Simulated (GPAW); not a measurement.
# KF (Carobbiite) (Fm-3m) in GPAW: further runs

One crystal, KF (Carobbiite), is run at these levels: LDA, PBE, PBEsol, r2SCAN; tasks: band structure, equation of state.

All numbers are computed with GPAW 26.7.0; they aren't measurements. Logs are shortened: lines on timing, memory, paths and dates and some standing lists are left out, and cuts for length are marked. The log counts tension as positive stress, the text compression.

**1. The crystal as given**

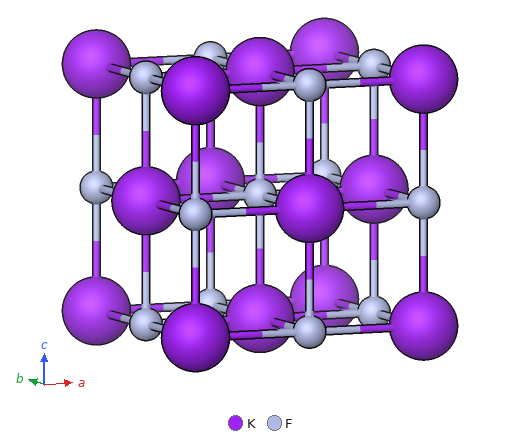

The structure, seen slightly off an axis (potassium purple, fluorine light blue).

**2. Band structure, LDA**

Input file run.py:

```python
from ase import Atoms
from ase.dft.bandgap import bandgap
from ase.io import write
from ase.units import GPa
from gpaw import GPAW, PW

atoms = Atoms(['K', 'F'],
              cell=[[0.0, 2.67185, 2.67185],
                    [2.67185, 0.0, 2.67185],
                    [2.67185, 2.67185, 0.0]],
              scaled_positions=[[0.0, 0.0, 0.0],
                                [0.5, 0.5, 0.5]],
              pbc=True)

calc = GPAW(mode=PW(800),
            xc='LDA',
            kpts={'size': (9, 9, 9), 'gamma': True},
            occupations={'name': 'fermi-dirac', 'width': 0.05},
            nbands=16,
            convergence={'density': 1e-05, 'energy': 1e-05},
            maxiter=150,
            txt='gpaw.txt')
atoms.calc = calc
energy = atoms.get_potential_energy()
forces = atoms.get_forces()
stress = atoms.get_stress()
calc.write('gs.gpw')
write('result.traj', atoms)
print(f'Energy: {energy:.6f} eV')
print('Forces (eV/A):')
print(forces.round(4))
print('Stress (GPa):', (stress / GPa).round(3))
print('Fermi level:', round(calc.get_fermi_level(), 4), 'eV')
print(f'Gap: {bandgap(calc)[0]:.4f} eV, direct: {bandgap(calc, direct=True)[0]:.4f} eV')

path = atoms.cell.bandpath('GXWKGLUWLK,UX', npoints=80, eps=1e-4)
bs_calc = calc.fixed_density(kpts=path, symmetry='off', nbands=26,
                             convergence={'bands': 'CBM+6.0', 'eigenstates': 1e-6}, txt='bands.txt')
bs = bs_calc.band_structure()
bs.write('bs.json')
print(f'Gap on the path: {bandgap(bs_calc)[0]:.4f} eV')
```

Potentials or basis: the program's PAW data sets (release 1.2.1) made for this functional, pw.

Command:

```sh
$ OMP_NUM_THREADS=1 python run.py
```

gpaw.txt:

```text
__  _  _
 | _ |_)|_||  |
 |__||  | ||/\| - 26.7.0

Input parameters:
  mode=PW(ecut=800.0),
  convergence={'density': 1e-05, 'energy': 1e-05},
  kpts=MonkhorstPack(size=(9, 9, 9), gamma=True),
  maxiter=150,
  nbands=16,
  occupations=Occupations(name='fermi-dirac', width=0.05),
  xc=XC(name='LDA')

Diagonalizing LCAO Hamiltonian
Converting LCAO to pw mode

               F

       K

Atoms  # Å, Bohr magnetons
|   | symbol |        x |        y |        z |    initial magnetic moments |
|---|--------|----------|----------|----------|-----------------------------|
| 0 |      K | 0.000000 | 0.000000 | 0.000000 | ( 0.0000,  0.0000,  0.0000) |
| 1 |      F | 2.671850 | 2.671850 | 2.671850 | ( 0.0000,  0.0000,  0.0000) |

Unit cell  # Å
| periodic |        x |        y |        z |  lengths |    angles |
|----------|----------|----------|----------|----------|-----------|
|      yes | 0.000000 | 2.671850 | 2.671850 | 3.778567 | 60.000000 |
|      yes | 2.671850 | 0.000000 | 2.671850 | 3.778567 | 60.000000 |
|      yes | 2.671850 | 2.671850 | 0.000000 | 3.778567 | 60.000000 |

Number of symmetries: 48
Symmetry operations  # r_c * U_cc + t_c -> r_c
|    | kind |            matrix            |
|----|------|------------------------------|
|  0 |  σ   |  1, 0, 0,  1, 0,-1,  1,-1, 0 |
|  1 |  C2  |  1, 0, 0,  1,-1, 0,  1, 0,-1 |
|  2 |  E   |  1, 0, 0,  0, 1, 0,  0, 0, 1 |
|  3 |  σ   |  1, 0, 0,  0, 0, 1,  0, 1, 0 |
|  4 |  C4  |  1, 0,-1,  1, 0, 0,  1,-1, 0 |
|  5 |  S6  |  1, 0,-1,  1,-1, 0,  1, 0, 0 |
|  6 |  σ   |  1, 0,-1,  0, 1,-1,  0, 0,-1 |
|  7 |  C3  |  1, 0,-1,  0, 0,-1,  0, 1,-1 |
|  8 |  S6  |  1,-1, 0,  1, 0, 0,  1, 0,-1 |
|  9 |  C4  |  1,-1, 0,  1, 0,-1,  1, 0, 0 |
| 10 |  C3  |  1,-1, 0,  0,-1, 1,  0,-1, 0 |
| 11 |  σ   |  1,-1, 0,  0,-1, 0,  0,-1, 1 |
| 12 |  σ   |  0, 1, 0,  1, 0, 0,  0, 0, 1 |
| 13 |  C4  |  0, 1, 0,  0, 1,-1, -1, 1, 0 |
| 14 |  C3  |  0, 1, 0,  0, 0, 1,  1, 0, 0 |
| 15 |  S6  |  0, 1, 0, -1, 1, 0,  0, 1,-1 |
| 16 |  C2  |  0, 1,-1,  1, 0,-1,  0, 0,-1 |
| 17 |  σ   |  0, 1,-1,  0, 1, 0, -1, 1, 0 |
| 18 |  S4  |  0, 1,-1,  0, 0,-1,  1, 0,-1 |
| 19 |  C4  |  0, 1,-1, -1, 1, 0,  0, 1, 0 |
| 20 |  C3  |  0, 0, 1,  1, 0, 0,  0, 1, 0 |
| 21 |  σ   |  0, 0, 1,  0, 1, 0,  1, 0, 0 |
| 22 |  S6  |  0, 0, 1,  0,-1, 1, -1, 0, 1 |
| 23 |  C4  |  0, 0, 1, -1, 0, 1,  0,-1, 1 |
| 24 |  S4  |  0, 0,-1,  1, 0,-1,  0, 1,-1 |
| 25 |  C3  |  0, 0,-1,  0, 1,-1,  1, 0,-1 |
| 26 |  C2  |  0, 0,-1,  0,-1, 0, -1, 0, 0 |
| 27 |  S6  |  0, 0,-1, -1, 0, 0,  0,-1, 0 |
| 28 |  S4  |  0,-1, 1,  1,-1, 0,  0,-1, 0 |
| 29 |  C4  |  0,-1, 1,  0, 0, 1, -1, 0, 1 |
| 30 |  C2  |  0,-1, 1,  0,-1, 0,  1,-1, 0 |
| 31 |  σ   |  0,-1, 1, -1, 0, 1,  0, 0, 1 |
| 32 |  C3  |  0,-1, 0,  1,-1, 0,  0,-1, 1 |
| 33 |  S6  |  0,-1, 0,  0, 0,-1, -1, 0, 0 |
| 34 |  S4  |  0,-1, 0,  0,-1, 1,  1,-1, 0 |
| 35 |  C2  |  0,-1, 0, -1, 0, 0,  0, 0,-1 |
| 36 |  C2  | -1, 1, 0,  0, 1, 0,  0, 1,-1 |
| 37 |  S6  | -1, 1, 0,  0, 1,-1,  0, 1, 0 |
| 38 |  S4  | -1, 1, 0, -1, 0, 1, -1, 0, 0 |
| 39 |  C3  | -1, 1, 0, -1, 0, 0, -1, 0, 1 |
| 40 |  S6  | -1, 0, 1,  0, 0, 1,  0,-1, 1 |
| 41 |  C2  | -1, 0, 1,  0,-1, 1,  0, 0, 1 |
| 42 |  C3  | -1, 0, 1, -1, 1, 0, -1, 0, 0 |
| 43 |  S4  | -1, 0, 1, -1, 0, 0, -1, 1, 0 |
| 44 |  C2  | -1, 0, 0,  0, 0,-1,  0,-1, 0 |
| 45 |  i   | -1, 0, 0,  0,-1, 0,  0, 0,-1 |
| 46 |  σ   | -1, 0, 0, -1, 1, 0, -1, 0, 1 |
| 47 |  C2  | -1, 0, 0, -1, 0, 1, -1, 1, 0 |

BZ-sampling:
  Number of BZ points: 729
  Number of IBZ points: 35

  Monkhorst-Pack size: [9, 9, 9]
  Monkhorst-Pack shift: [0, 0, 0]

K-points  # in reciprocal-cell coordinates
|     |                                coordinates |     weight |
|-----|--------------------------------------------|------------|
|   0 | (  0.00000000,   0.00000000,   0.00000000) | 0.00137174 |
|   1 | (  0.11111111,   0.11111111,   0.00000000) | 0.00823045 |
|   2 | (  0.11111111,   0.11111111,   0.11111111) | 0.01097394 |
|   3 | (  0.22222222,   0.11111111,   0.11111111) | 0.01646091 |
|   4 | (  0.22222222,   0.22222222,   0.00000000) | 0.00823045 |
|   5 | (  0.22222222,   0.22222222,   0.11111111) | 0.03292181 |
|   6 | (  0.22222222,   0.22222222,   0.22222222) | 0.01097394 |
|   7 | (  0.33333333,   0.22222222,   0.11111111) | 0.03292181 |
|   8 | (  0.33333333,   0.22222222,   0.22222222) | 0.03292181 |
|   9 | (  0.33333333,   0.33333333,  -0.33333333) | 0.01646091 |
| ... |                                            |            |
|  34 | (  0.44444444,   0.44444444,   0.44444444) | 0.01097394 |

Plane wave coefficients: 1980
Cutoff: 800.0 eV

Spin-components: 1 (collinear spins)
Bands:           16
Projectors:      10
Spin-degeneracy: 2
Datatype:        complex128

Parallelization:
  kpt:    1
  domain: 1
  band:   1

Density:
  Valence electrons: 16.0
  Components: 1
  Grid points: [25 25 25]
  Charge: 0.0  # |e|

Potential:
  Grid points: [25 25 25]

species:
  K:
    name:    Potassium
    Z:       19.0
    valence: 9
    core:    10
    charge:  0.0  # [|e|]
    compensation charges:
      type: gauss
      rc: 0.35  # [Å]
      lmax: 2
    cutoffs:
      filter: 1.91  # [Å]
      core: 1.27  # [Å]
    projectors
    | kind |    occ | energy [eV] | rcut [Å] |
    |------|--------|-------------|----------|
    |   3s |  2.000 |     -35.177 |    1.122 |
    |   4s |  1.000 |      -2.428 |    1.122 |
    |   3p |  6.000 |     -18.839 |    1.106 |
    |    p |        |       8.373 |    1.106 |
    |    d |        |       0.000 |    0.937 |

    Using partial waves for K as LCAO basis

  F:
    name:    Fluorine
    Z:       9.0
    valence: 7
    core:    2
    charge:  0.0  # [|e|]
    compensation charges:
      type: gauss
      rc: 0.20  # [Å]
      lmax: 2
    cutoffs:
      filter: 1.14  # [Å]
      core: 0.74  # [Å]
    projectors
    | kind |    occ | energy [eV] | rcut [Å] |
    |------|--------|-------------|----------|
    |   2s |  2.000 |     -29.647 |    0.635 |
    |   2p |  5.000 |     -11.293 |    0.635 |
    |    s |        |      -2.435 |    0.635 |
    |    p |        |      15.918 |    0.635 |
    |    d |        |       0.000 |    0.635 |

    Using partial waves for F as LCAO basis

Reference energy: -19039.628778  # eV

eigensolver:
  PPCG
  Converge bands: occupied
  niter=2

density mixing:
  MSR1-Mixer
  Pratt-step length: 0.05
  Maximum mixing coefficient: 0.75
  Old densities: 10
  SVD Regularization: 0.005
  Good broyden scale: 1.0
  Trust region scale: 1.0
  Backstep threshold: 4.0
  History deletion threshold: 6.0
  Fourier metric: weight=20.0, sigma=0.015

occupation numbers:
  Fermi-Dirac:
    width: 0.0500  # eV

poisson solver:
  ecut: 6400.0  # eV

xc functional:
  name: None

convergence criteria:
- Maximum integral of absolute [dens]ity change: 1e-05 electrons / valence electron
- Maximum [total energy] change in last 3 cyles: 1e-05 eV / valence electron
- Maximum integral of absolute [eigenst]ate change: 4e-08 eV^2 / valence electron
maximum number of iterations: 150

SCF iterations
|iter     | |      energy | eigst |  dens |
|---------|-|-------------|-------|-------|
|iter:   1| |   -9.923764 | -0.17 |       |
|iter:   2| |   -9.753871 | -2.44 | -1.18 |
|iter:   3| |   -9.248316 | -0.81 | -1.23 |
|iter:   4| |   -9.229037 | -2.32 | -1.54 |
|iter:   5| |   -9.225516 | -3.27 | -1.83 |
|iter:   6| |   -9.225570 | -4.59 | -2.51 |
|iter:   7| |   -9.225581c| -5.52 | -3.18 |
|iter:   8| |   -9.225582c| -7.68c| -3.70 |
|iter:   9| |   -9.225582c| -8.27c| -5.10c|

Converged in 9 steps
Energy contributions relative to reference atoms: (reference = -19039.628778)

Energy contributions:
  Kinetic:           3.278492
  Coulomb:          -2.379777
  Zero:             -0.606122
  External:          0.000000
  Xc:               -9.518174
  Entropy:          -0.000000
  Spinorbit:         0.000000
  ----------------------------
  Free energy:      -9.225582
  Extrapolated:     -9.225582

dipole moment: (-19.409579, -19.409579, -19.409579)  # |e|*Ang

Fermi level: 1.029
Eigenvalues  # (at kpt = [0.000, 0.000, 0.000])
| band index |      eig [eV] | occ [0-2] |
|------------|---------------|-----------|
|          0 |       -26.441 |     2.000 |
|          1 |       -19.055 |     2.000 |
|          2 |        -9.913 |     2.000 |
|          3 |        -9.913 |     2.000 |
|          4 |        -9.913 |     2.000 |
|          5 |        -0.799 |     2.000 |
[... 8 lines left out ...]
|         14 |        15.536 |     0.000 |
|         15 |        23.184 |     0.000 |

Gap: 5.801 eV
Transition (v -> c):
  (s=0, k=0, n=7, [0.00, 0.00, 0.00]) -> (s=0, k=0, n=8, [0.00, 0.00, 0.00])
No difference between direct/indirect transitions

Forces  # eV/Ang
|       x |        y |        z |
|---------|----------|----------|
| 0.00000 |  0.00000 | -0.00000 |  # K    0
| 0.00000 | -0.00000 | -0.00000 |  # F    1

Stress tensor  # eV/Ang^3
|         x |         y |         z |
|-----------|-----------|-----------|
|  0.027089 |  0.000000 | -0.000000 |
|  0.000000 |  0.027089 | -0.000000 |
| -0.000000 | -0.000000 |  0.027089 |

# Writing to gs.gpw (mode='')
```

It took 44 s on 1 thread of Arm Neoverse V2, shared host; peak memory 0.28 GiB.

What came out:

```
Free energy             : -9.2256 eV
Pressure                : -4.3 GPa
Band gap on the k mesh  : 5.80 eV, direct
Band gap along the path : 5.80 eV, direct
```

Levels at the corners of the path, in eV from the valence-band top:
| point | band 6 | band 7 | band 8 | band 9 | band 10 | band 11 |
| --- | --- | --- | --- | --- | --- | --- |
| Γ | 0.00 | 0.00 | 0.00 | 5.80 | 10.50 | 10.50 |
| X | -0.22 | -0.06 | -0.06 | 7.92 | 10.11 | 11.38 |
| W | -0.42 | -0.17 | -0.17 | 9.45 | 9.45 | 11.03 |
| K | -0.35 | -0.20 | -0.20 | 8.67 | 10.40 | 10.89 |
| Γ | 0.00 | 0.00 | 0.00 | 5.80 | 10.50 | 10.50 |
| L | -0.84 | -0.36 | -0.36 | 8.80 | 10.20 | 11.91 |
| U | -0.35 | -0.20 | -0.20 | 8.67 | 10.40 | 10.89 |
| W | -0.42 | -0.17 | -0.17 | 9.45 | 9.45 | 11.03 |
| L | -0.84 | -0.36 | -0.36 | 8.80 | 10.20 | 11.91 |
| K | -0.35 | -0.20 | -0.20 | 8.67 | 10.40 | 10.89 |
| U | -0.35 | -0.20 | -0.20 | 8.67 | 10.40 | 10.89 |
| X | -0.22 | -0.06 | -0.06 | 7.92 | 10.11 | 11.38 |

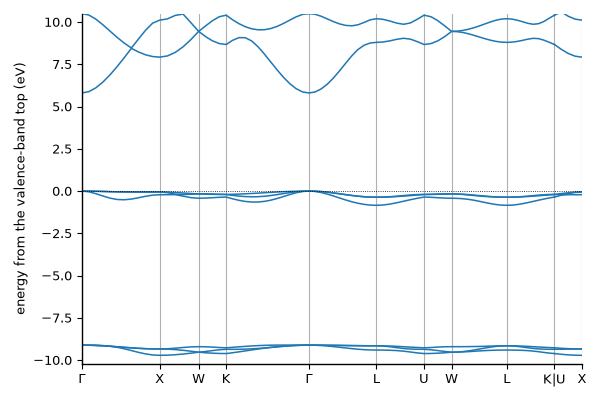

Bands along the path. Deeper bands lie below the picture.

As with any semilocal functional, this LDA gap is likely too small.

**3. Equation of state, LDA**

Input file run.py:

```python
from ase import Atoms
from ase.eos import EquationOfState
from ase.io import Trajectory
from ase.units import GPa
from gpaw import GPAW, PW

atoms = Atoms(['K', 'F'],
              cell=[[0.0, 2.67185, 2.67185],
                    [2.67185, 0.0, 2.67185],
                    [2.67185, 2.67185, 0.0]],
              scaled_positions=[[0.0, 0.0, 0.0],
                                [0.5, 0.5, 0.5]],
              pbc=True)

traj = Trajectory('eos.traj', 'w')
volumes, energies = [], []
for x in [0.94, 0.96, 0.98, 1.0, 1.02, 1.04, 1.06]:
    a = atoms.copy()
    a.set_cell(atoms.cell * x**(1 / 3), scale_atoms=True)
    calc = GPAW(mode=PW(800),
                xc='LDA',
                kpts={'size': (9, 9, 9), 'gamma': True},
                occupations={'name': 'fermi-dirac', 'width': 0.05},
                nbands=16,
                convergence={'density': 1e-05, 'energy': 1e-05},
                maxiter=150,
                txt=f'eos-{x:.2f}.txt')
    a.calc = calc
    energies.append(a.get_potential_energy(force_consistent=True))
    volumes.append(a.get_volume())
    p = -a.get_stress()[:3].mean() / GPa
    calc.write(f'eos-{x:.2f}.gpw')
    traj.write(a)
    print(f'{x:.2f} {volumes[-1]:10.4f} A^3 {energies[-1]:14.6f} eV {p:9.3f} GPa', flush=True)

v0, e0, B = EquationOfState(volumes, energies, eos='birchmurnaghan').fit()
print(f'V0 = {v0:.4f} A^3, E0 = {e0:.6f} eV, B0 = {B / GPa:.2f} GPa')
```

Potentials or basis: the program's PAW data sets (release 1.2.1) made for this functional, pw.

Command:

```sh
$ OMP_NUM_THREADS=1 python run.py
```

It took 1.8 min on 1 thread of Arm Neoverse V2, shared host; peak memory 0.26 GiB.

It converged, with:

| Quantity | Value |
| --- | --- |
| Equilibrium volume | 17.18 Å³/atom (rough: see the caveat) |
| Bulk modulus | 42 GPa (rough) |

Energy against volume, from the lowest point:
```csv
volume (Å³/atom),energy (meV/atom)
17.929,0.00
18.311,4.72
18.692,10.96
19.074,18.54
19.455,27.41
19.837,37.23
20.218,48.05
```

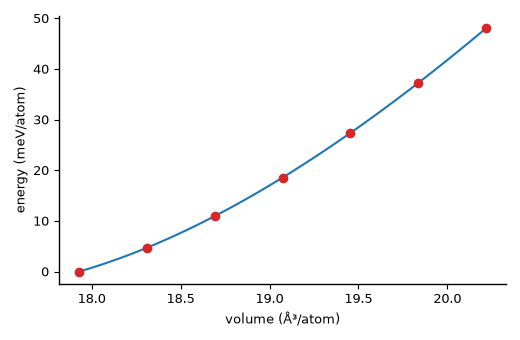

E(V) and its fit.

Caveat: the minimum lies outside the volumes run.

**4. Band structure, PBE**

Input file run.py:

```python
from ase import Atoms
from ase.dft.bandgap import bandgap
from ase.io import write
from ase.units import GPa
from gpaw import GPAW, PW

atoms = Atoms(['K', 'F'],
              cell=[[0.0, 2.67185, 2.67185],
                    [2.67185, 0.0, 2.67185],
                    [2.67185, 2.67185, 0.0]],
              scaled_positions=[[0.0, 0.0, 0.0],
                                [0.5, 0.5, 0.5]],
              pbc=True)

calc = GPAW(mode=PW(800),
            xc='PBE',
            kpts={'size': (9, 9, 9), 'gamma': True},
            occupations={'name': 'fermi-dirac', 'width': 0.05},
            nbands=16,
            convergence={'density': 1e-05, 'energy': 1e-05},
            maxiter=150,
            txt='gpaw.txt')
atoms.calc = calc
energy = atoms.get_potential_energy()
forces = atoms.get_forces()
stress = atoms.get_stress()
calc.write('gs.gpw')
write('result.traj', atoms)
print(f'Energy: {energy:.6f} eV')
print('Forces (eV/A):')
print(forces.round(4))
print('Stress (GPa):', (stress / GPa).round(3))
print('Fermi level:', round(calc.get_fermi_level(), 4), 'eV')
print(f'Gap: {bandgap(calc)[0]:.4f} eV, direct: {bandgap(calc, direct=True)[0]:.4f} eV')

path = atoms.cell.bandpath('GXWKGLUWLK,UX', npoints=80, eps=1e-4)
bs_calc = calc.fixed_density(kpts=path, symmetry='off', nbands=26,
                             convergence={'bands': 'CBM+6.0', 'eigenstates': 1e-6}, txt='bands.txt')
bs = bs_calc.band_structure()
bs.write('bs.json')
print(f'Gap on the path: {bandgap(bs_calc)[0]:.4f} eV')
```

Potentials or basis: GPAW PAW data sets (gpaw-data 1.2.1), pw.

Command:

```sh
$ OMP_NUM_THREADS=1 python run.py
```

Wall time 45 s (1 thread of Arm Neoverse V2, shared host); peak memory 0.28 GiB.

The run converged. Its results:

```
Free energy             : -8.4396 eV
Pressure                : 0.6 GPa
Band gap on the k mesh  : 6.18 eV, direct
Band gap along the path : 6.18 eV, direct
```

Levels at the corners of the path, in eV from the valence-band top:
| point | band 6 | band 7 | band 8 | band 9 | band 10 | band 11 |
| --- | --- | --- | --- | --- | --- | --- |
| Γ | 0.00 | 0.00 | 0.00 | 6.18 | 10.65 | 10.65 |
| X | -0.21 | -0.06 | -0.06 | 8.21 | 10.29 | 11.80 |
| W | -0.40 | -0.17 | -0.17 | 9.73 | 9.73 | 11.16 |
| K | -0.34 | -0.20 | -0.20 | 8.95 | 10.71 | 11.04 |
| Γ | 0.00 | 0.00 | 0.00 | 6.18 | 10.65 | 10.65 |
| L | -0.79 | -0.35 | -0.35 | 9.08 | 10.59 | 12.00 |
| U | -0.34 | -0.20 | -0.20 | 8.95 | 10.71 | 11.04 |
| W | -0.40 | -0.17 | -0.17 | 9.73 | 9.73 | 11.16 |
| L | -0.79 | -0.35 | -0.35 | 9.08 | 10.59 | 12.00 |
| K | -0.34 | -0.20 | -0.20 | 8.95 | 10.71 | 11.04 |
| U | -0.34 | -0.20 | -0.20 | 8.95 | 10.71 | 11.04 |
| X | -0.21 | -0.06 | -0.06 | 8.21 | 10.29 | 11.80 |

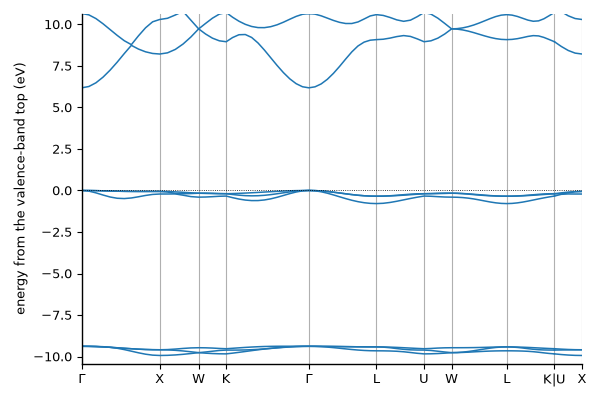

Bands along the path. Deeper bands lie below the picture.

**5. Equation of state, PBEsol**

Input file run.py:

```python
from ase import Atoms
from ase.eos import EquationOfState
from ase.io import Trajectory
from ase.units import GPa
from gpaw import GPAW, PW, setup_paths

setup_paths.insert(0, '.')

atoms = Atoms(['K', 'F'],
              cell=[[0.0, 2.67185, 2.67185],
                    [2.67185, 0.0, 2.67185],
                    [2.67185, 2.67185, 0.0]],
              scaled_positions=[[0.0, 0.0, 0.0],
                                [0.5, 0.5, 0.5]],
              pbc=True)

traj = Trajectory('eos.traj', 'w')
volumes, energies = [], []
for x in [0.94, 0.96, 0.98, 1.0, 1.02, 1.04, 1.06]:
    a = atoms.copy()
    a.set_cell(atoms.cell * x**(1 / 3), scale_atoms=True)
    calc = GPAW(mode=PW(800),
                xc='PBEsol',
                kpts={'size': (9, 9, 9), 'gamma': True},
                occupations={'name': 'fermi-dirac', 'width': 0.05},
                nbands=16,
                convergence={'density': 1e-05, 'energy': 1e-05},
                maxiter=150,
                txt=f'eos-{x:.2f}.txt')
    a.calc = calc
    energies.append(a.get_potential_energy(force_consistent=True))
    volumes.append(a.get_volume())
    p = -a.get_stress()[:3].mean() / GPa
    calc.write(f'eos-{x:.2f}.gpw')
    traj.write(a)
    print(f'{x:.2f} {volumes[-1]:10.4f} A^3 {energies[-1]:14.6f} eV {p:9.3f} GPa', flush=True)

v0, e0, B = EquationOfState(volumes, energies, eos='birchmurnaghan').fit()
print(f'V0 = {v0:.4f} A^3, E0 = {e0:.6f} eV, B0 = {B / GPa:.2f} GPa')
```

Potentials or basis: PAW data sets generated in the run's folder for this functional, pw.

Command:

```sh
$ gpaw-setup -f PBEsol F K
$ OMP_NUM_THREADS=1 python run.py
```

Run time: 2.1 min. Hardware: 1 thread of Arm Neoverse V2, shared host; peak memory 0.21 GiB.

Results (log left out):

- Equilibrium volume: 18.70 Å³/atom
- Bulk modulus: 33 GPa
- Pressure derivative of the bulk modulus: 3.6 (rough: it moves with the points fitted)

Energy against volume, from the lowest point:
| volume (Å³/atom) | energy (meV/atom) |
| --- | --- |
| 17.929 | 3.50 |
| 18.311 | 0.86 |
| 18.692 | 0.00 |
| 19.074 | 0.73 |
| 19.455 | 2.97 |
| 19.837 | 6.39 |
| 20.218 | 11.17 |

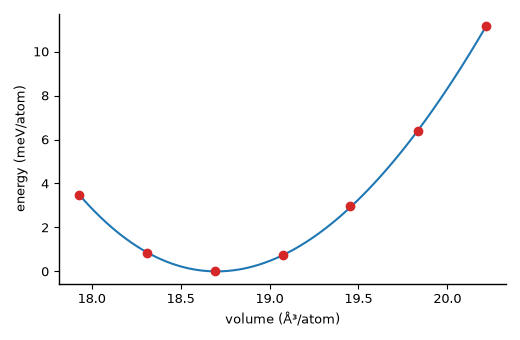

The points and the Birch-Murnaghan fit.

(Continued in part 2 of 2.)
